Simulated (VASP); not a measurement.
# BAs: dielectric calculation

System: BAs (2 atoms in the cell).
Method: Kohn-Sham DFT of a periodic cell, PBE, VASP PAW PBE potentials, recommended, no spin polarisation (VASP 6.6.1).

The structure derives from an entry of the Crystallography Open Database. It belongs to a series of runs on one base structure; here: grid = ENCUT=400 k=14x14x14 EDIFF=1e-08 PREC=Accurate LREAL=False SIGMA=0.01.

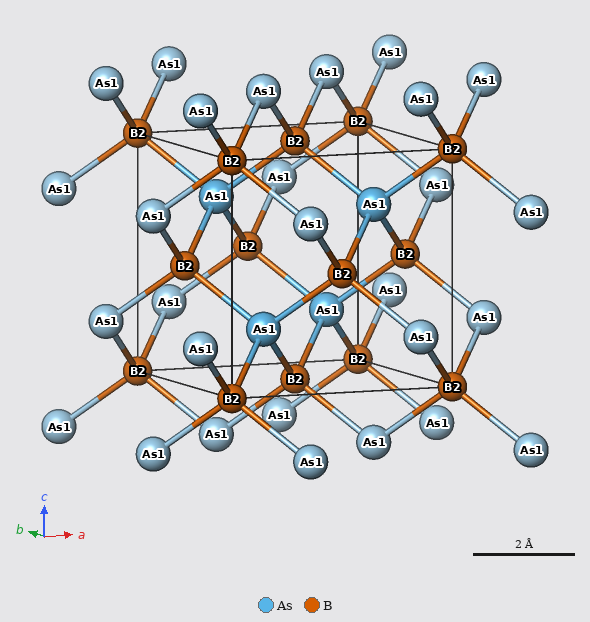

Figure 1. The structure (ball-and-stick view of the cell 4 times as large as that of the calculation, set on its symmetry axes, seen slightly off an axis; neighbours outside the cell are drawn fainter; atoms are numbered from 1 in the order of the input). Near neighbours in the crystal (not all of them lie inside the picture): As has 4 B at 2.07 Å; B has 4 As at 2.07 Å.

**Results in brief**

```json
{"quantity": "outcome", "value": "converged"}
{"quantity": "space group (tolerance 0.01 Å)", "value": "F-43m (216)"}
{"quantity": "electrons treated", "value": "8"}
{"quantity": "Fermi energy of the self-consistent step", "value": "6.176 eV"}
{"quantity": "gap on the k-point mesh", "value": "1.20 eV"}
{"quantity": "ε∞ (xx, yy, zz)", "value": "9.77, 9.77, 9.77"}
{"quantity": "hardware", "value": "1 thread of Intel Xeon (Granite Rapids), 64 GiB of memory available, shared host"}
{"quantity": "wall time", "value": "83 s"}
{"quantity": "peak memory", "value": "0.3 GiB"}
```

**Remarks**

Settings noted for this run: grid = ENCUT=400 k=14x14x14 EDIFF=1e-08 PREC=Accurate LREAL=False SIGMA=0.01. The settings depart from the standard set-up of this series, which can bear on the numbers.

**INCAR**
```
SYSTEM = BAs
ALGO = Normal ; EDIFF = 1E-8
ENCUT = 400 ; GGA = PE
ISIF = 2 ; ISMEAR = 0
LASPH = .True. ; LCHARG = .False.
LEPSILON = .True. ; LREAL = .False.
LWAVE = .False. ; NELM = 100
PREC = Accurate ; SIGMA = 0.01
```

**KPOINTS**
```
k-points
0
Gamma
  14 14 14
  0 0 0
```

**POSCAR**
```
BAs
1.0
    0.0000000000      2.3885000000      2.3885000000
    2.3885000000      0.0000000000      2.3885000000
    2.3885000000      2.3885000000      0.0000000000
As B
1 1
Direct
    0.7500000000      0.7500000000      0.7500000000
    0.0000000000      0.0000000000      0.0000000000
```

Launch command:
```bash
cat potpaw_PBE.64/As/POTCAR potpaw_PBE.64/B/POTCAR > POTCAR
mpirun -np 1 vasp_std > vasp.out
```

**OSZICAR**
```
N       E                     dE             d eps       ncg     rms          rms(c)
DAV:   1     0.905256860821E+01    0.90526E+01   -0.33632E+03  1664   0.711E+02
DAV:   2    -0.117934739767E+02   -0.20846E+02   -0.20201E+02  2576   0.964E+01
DAV:   3    -0.120447503311E+02   -0.25128E+00   -0.25128E+00  1808   0.141E+01
DAV:   4    -0.120451248302E+02   -0.37450E-03   -0.37450E-03  2568   0.591E-01
DAV:   5    -0.120451249421E+02   -0.11187E-06   -0.11187E-06  1824   0.639E-03    0.494E+00
DAV:   6    -0.114724267089E+02    0.57270E+00   -0.18424E+00  1704   0.697E+00    0.245E+00
DAV:   7    -0.114127524853E+02    0.59674E-01   -0.20735E-01  2368   0.273E+00    0.953E-01
DAV:   8    -0.114057211521E+02    0.70313E-02   -0.21722E-02  1792   0.102E+00    0.119E-01
DAV:   9    -0.114060511214E+02   -0.32997E-03   -0.59923E-04  2176   0.199E-01    0.674E-02
DAV:  10    -0.114062345877E+02   -0.18347E-03   -0.29226E-04  2000   0.126E-01    0.163E-02
[... 80 further cycles ...]
RMM:   1    -0.666625027096E+00   -0.66663E+00   -0.30136E+00 14475   0.374E+00
RMM:   2    -0.682126869766E+00   -0.15502E-01   -0.11342E-02 11012   0.532E-01    0.125E+00
RMM:   3    -0.674341985489E+00    0.77849E-02   -0.72536E-03 11192   0.591E-01    0.737E-01
RMM:   4    -0.707485990217E+00   -0.33144E-01   -0.10300E-02 10927   0.739E-01    0.839E-02
RMM:   5    -0.713147105718E+00   -0.56611E-02   -0.22574E-04 11251   0.118E-01    0.114E-02
RMM:   6    -0.713479411765E+00   -0.33231E-03   -0.40807E-06 11561   0.173E-02    0.566E-03
RMM:   7    -0.713708199720E+00   -0.22879E-03   -0.21592E-06 11297   0.132E-02    0.493E-04
RMM:   8    -0.713721100153E+00   -0.12900E-04   -0.31218E-08 11970   0.982E-04    0.209E-04
RMM:   9    -0.713718003390E+00    0.30968E-05   -0.72175E-09 11340   0.469E-04    0.361E-05
RMM:  10    -0.713718094289E+00   -0.90898E-07   -0.65392E-09 10084   0.116E-04    0.674E-06
```

**Parts of OUTCAR**
```
SYSTEM = BAs
   EDIFF = 1E-8
   ENCUT = 400
   GGA = PE
   ISIF = 2
   ISMEAR = 0
   LASPH = .True.
   LEPSILON = .True.
   LREAL = .False.
   NELM = 100
   PREC = Accurate

 Found    104 irreducible k-points:

 Following reciprocal coordinates:
            Coordinates               Weight
  0.000000  0.000000  0.000000      1.000000
  0.071429  0.000000  0.000000      8.000000
  0.142857  0.000000  0.000000      8.000000
  0.214286  0.000000  0.000000      8.000000
  0.285714  0.000000  0.000000      8.000000
  0.357143  0.000000  0.000000      8.000000
   k-points           NKPTS =    104   k-points in BZ     NKDIM =    104   number of bands    NBANDS=      8
   number of dos      NEDOS =    301   number of ions     NIONS =      2
   total plane-waves  NPLWV =  13824
   dimension x,y,z NGX =    24 NGY =   24 NGZ =   24
   dimension x,y,z NGXF=    48 NGYF=   48 NGZF=   48
   ions per type =               1   1
   NGX,Y,Z   is equivalent  to a cutoff of  11.81, 11.81, 11.81 a.u.
   NGXF,Y,Z  is equivalent  to a cutoff of  23.62, 23.62, 23.62 a.u.
 SYSTEM =  BAs
   PREC   = accura    normal or accurate (medium, high low for compatibility)
   ISTART =      0    job   : 0-new  1-cont  2-samecut
   ICHARG =      2    charge: 1-file 2-atom 10-const
   ISPIN  =      1    spin polarized calculation?
   LNONCOLLINEAR =      F non collinear calculations
   LSORBIT =      F    spin-orbit coupling
   LASPH  =      T    aspherical Exc in radial PAW
   ENCUT  =  400.0 eV  29.40 Ry    5.42 a.u.   5.51  5.51  5.51*2*pi/ulx,y,z
   NELM   =    100;   NELMIN=  2; NELMDL= -5     # of ELM steps
   EDIFF  = 0.1E-07   stopping-criterion for ELM
   LREAL  =      F    real-space projection
   EDIFFG = 0.1E-06   stopping-criterion for IOM
   NSW    =      0    number of steps for IOM
   IBRION =     -1    ionic relax: 0-MD 1-quasi-New 2-CG
   NFREE  =      0    steps in history (QN), initial steepest desc. (CG)
   ISIF   =      2    stress and relaxation
   ISYM   =      2    0-nonsym 1-usesym 2-fastsym
   POTIM  = 0.5000    time-step for ionic-motion
   TEBEG  =    0.0;   TEEND  =   0.0 temperature during run
   PSTRESS=    0.0 pullay stress
   NELECT =       8.0000    total number of electrons
   NUPDOWN=      -1.0000    fix difference up-down
   EMIN   =  10.00;   EMAX   =-10.00  energy-range for DOS
   EFERMI =   0.00;   METHOD = LEGACY
   ISMEAR =     0;   SIGMA  =   0.01  broadening in eV -4-tet -1-fermi 0-gaus
   EFERMI_NEDOS =   21; number of points for ismear=-14 and -15
   IALGO  =     38    algorithm
   IMIX   =      4    mixing-type and parameters
     AMIX     =   0.40;   BMIX     =  1.00
     AMIX_MAG =   1.60;   BMIX_MAG =  1.00
  volume/ion in A,a.u.               =      13.63        91.95
  Fermi-wavevector in a.u.,A,eV,Ry     =   1.088018  2.056057 16.106360  1.183784
  Thomas-Fermi vector in A             =   2.224191
   LORBIT       =      0    0 simple, 1 ext, 2 COOP (PROOUT), +10 PAW based schemes
   GGA     = PE    functional components
   LHFCALC =     F    Hartree Fock is set to
   AEXX    =    0.0000 exact exchange contribution
   IVDW    =     0    specifies the selected vdW correction
   LEPSILON=     T    determine dielectric tensor
   LRPA    =     F    only Hartree local field effects (RPA)
 non-spin polarized calculation
 Gauss-broadening in eV      SIGMA  =   0.01
  energy-cutoff  :      400.00
  volume of cell :       27.25
 maximum number of plane-waves:       531
 NGX is ok and might be reduce to    24
   NGX = 11   NGY = 11   NGZ = 11

--------------------------------------- Ionic step        1  -------------------------------------------

 number of electron       7.9999999 magnetization

 E-fermi :   6.1764     XC(G=0): -10.5844     alpha+bet :-12.1666

 val. band max:        6.1261590017   @ k =   0.0000   0.0000   0.0000
 cond. band min:       7.3230957146   @ k =   0.4286   0.4286   0.0000
 fundamental gap:      1.1969367129
 Fermi energy:         6.1763707071

 k-point     1 :       0.0000    0.0000    0.0000
  band No.  band energies     occupation
      1      -9.2751      2.00000
      2       6.1262      2.00000
      3       6.1262      2.00000
      4       6.1262      2.00000
      5       9.4027      0.00000
      6       9.4027      0.00000
      7       9.4027      0.00000
      8      10.8132      0.00000

 k-point     2 :       0.0714    0.0000    0.0000
  band No.  band energies     occupation
      1      -9.1912      2.00000
      2       5.3251      2.00000
      3       5.9609      2.00000
      4       5.9609      2.00000
      5       9.5417      0.00000
      6       9.6198      0.00000
      7       9.6198      0.00000
      8      11.2795      0.00000

 k-point     3 :       0.1429    0.0000    0.0000
  band No.  band energies     occupation
      1      -8.9414      2.00000
      2       3.7396      2.00000
      3       5.5847      2.00000
      4       5.5847      2.00000
      5       9.4858      0.00000
      6      10.1131      0.00000
      7      10.1131      0.00000
      8      12.3820      0.00000

 k-point     4 :       0.2143    0.0000    0.0000
  band No.  band energies     occupation
      1      -8.5328      2.00000
      2       2.0243      2.00000
      3       5.1689      2.00000
      4       5.1689      2.00000
      5       9.2939      0.00000
      6      10.6031      0.00000
      7      10.6031      0.00000
      8      13.5256      0.00000

 k-point     5 :       0.2857    0.0000    0.0000
  band No.  band energies     occupation
      1      -7.9826      2.00000
      2       0.3832      2.00000
      3       4.8045      2.00000
      4       4.8045      2.00000
      5       9.0980      0.00000
      6      10.8908      0.00000
      7      10.8908      0.00000
      8      14.4394      0.00000

 k-point     6 :       0.3571    0.0000    0.0000
  band No.  band energies     occupation
      1      -7.3336      2.00000
      2      -1.0731      2.00000
      3       4.5300      2.00000
      4       4.5300      2.00000
      5       8.9449      0.00000
      6      10.9599      0.00000
      7      10.9599      0.00000
      8      14.9081      0.00000

 [... further k-points ...]

  FORCE on cell =-STRESS in cart. coord.  units (eV):
  Direction    XX          YY          ZZ          XY          YZ          ZX
  --------------------------------------------------------------------------------------
  -------------------------------------------------------------------------------------
  Total        0.5831791      0.5831791      0.5831791      0.0000000     -0.0000000     -0.0000000
  in kB       34.2852064     34.2852064     34.2852064      0.0000000     -0.0000000     -0.0000000
  external PRESSURE =      34.2852064 kB  Pullay stress =       0.0000000 kB

 VOLUME and BASIS-vectors are now :
 -----------------------------------------------------------------------------
  energy-cutoff  :      400.00
  volume of cell :       27.25
      direct lattice vectors                 reciprocal lattice vectors
     0.000000000  2.388500000  2.388500000    -0.209336404  0.209336404  0.209336404
     2.388500000  0.000000000  2.388500000     0.209336404 -0.209336404  0.209336404
     2.388500000  2.388500000  0.000000000     0.209336404  0.209336404 -0.209336404

 POSITION                                       TOTAL-FORCE (eV/Angst)
 -----------------------------------------------------------------------------------
      3.58275      3.58275      3.58275         0.000000      0.000000      0.000000
      0.00000      0.00000      0.00000        -0.000000     -0.000000     -0.000000
 -----------------------------------------------------------------------------------
    total drift:                               -0.000000     -0.000000     -0.000000

  FREE ENERGIE OF THE ION-ELECTRON SYSTEM (eV)
  ---------------------------------------------------
  free  energy   TOTEN  =       -11.4062399580 eV

  energy  without entropy=      -11.4062399580  energy(sigma->0) =      -11.40623996

 HEAD OF MICROSCOPIC STATIC DIELECTRIC TENSOR (INDEPENDENT PARTICLE, excluding Hartree and local field effects)
 ------------------------------------------------------
          10.059700     0.000000     0.000000
           0.000000    10.059700     0.000000
          -0.000000    -0.000000    10.059700
 ------------------------------------------------------

 Free energy of the ion-electron system (eV)
  ---------------------------------------------------
  ---------------------------------------------------
  free energy    TOTEN  =        -0.71371823 eV

  energy without entropy =       -0.71371823

------------------------ aborting loop because EDIFF is reached ----------------------------------------

--------------------------------------- Ionic step        2  -------------------------------------------

------------------------ aborting loop because EDIFF is reached ----------------------------------------

--------------------------------------- Ionic step        3  -------------------------------------------

 Free energy of the ion-electron system (eV)
  ---------------------------------------------------
  ---------------------------------------------------
  free energy    TOTEN  =        -0.71371809 eV

  energy without entropy =       -0.71371809

------------------------ aborting loop because EDIFF is reached ----------------------------------------

 PIEZOELECTRIC TENSOR FIELD DIRECTION 3  (e Angst)
 -----------------------------------------------------------------------------
    -0.00056 -0.16294  0.00000           ( -0.00000 -0.09734  0.00000)
    -0.16294 -0.00056  0.00000           ( -0.09734 -0.00000  0.00000)
     0.00000  0.00000  0.00022           (  0.00000  0.00000 -0.00000)

 PIEZOELECTRIC TENSOR FIELD DIRECTION 3  (C/m^2)
 -----------------------------------------------------------------------------
    -0.00033 -0.09579  0.00000
    -0.09579 -0.00033  0.00000
     0.00000  0.00000  0.00013

 MACROSCOPIC STATIC DIELECTRIC TENSOR (including local field effects in DFT)
 ------------------------------------------------------
           9.765145    -0.000000     0.000000
          -0.000000     9.765145    -0.000000
           0.000000    -0.000000     9.765145
 ------------------------------------------------------

 PIEZOELECTRIC TENSOR (including local field effects)  for field in x, y, z        (e  Angst)
          XX          YY          ZZ          XY          YZ          ZX
  --------------------------------------------------------------------------------
  x     0.00000    -0.00000    -0.00000     0.00000    -0.15919     0.00000
  y    -0.00000    -0.00000    -0.00000     0.00000     0.00000    -0.15919
  z    -0.00000    -0.00000     0.00000    -0.15919     0.00000     0.00000

 PIEZOELECTRIC TENSOR (including local field effects)  for field in x, y, z        (C/m^2)
          XX          YY          ZZ          XY          YZ          ZX
  --------------------------------------------------------------------------------
  x     0.00000    -0.00000    -0.00000     0.00000    -0.09359     0.00000
  y    -0.00000    -0.00000    -0.00000     0.00000     0.00000    -0.09359
  z    -0.00000    -0.00000     0.00000    -0.09359     0.00000     0.00000

 BORN EFFECTIVE CHARGES (including local field effects) (in |e|, cummulative output)
 ---------------------------------------------------------------------------------
 ion    1
    1     0.53087     0.00000    -0.00000
    2    -0.00000     0.53087     0.00000
    3     0.00000    -0.00000     0.53087
 ion    2
    1    -0.53087     0.00000     0.00000
    2     0.00000    -0.53087     0.00000
    3     0.00000     0.00000    -0.53087
```

**CONTCAR**
```
BAs
   1.00000000000000
     0.0000000000000000    2.3885000000000001    2.3885000000000001
     2.3885000000000001    0.0000000000000000    2.3885000000000001
     2.3885000000000001    2.3885000000000001    0.0000000000000000
  As              B
     1     1
Direct
     0.7500000000000000    0.7500000000000000    0.7500000000000000
     0.0000000000000000    0.0000000000000000    0.0000000000000000

  0.00000000E+00  0.00000000E+00  0.00000000E+00
  0.00000000E+00  0.00000000E+00  0.00000000E+00
```
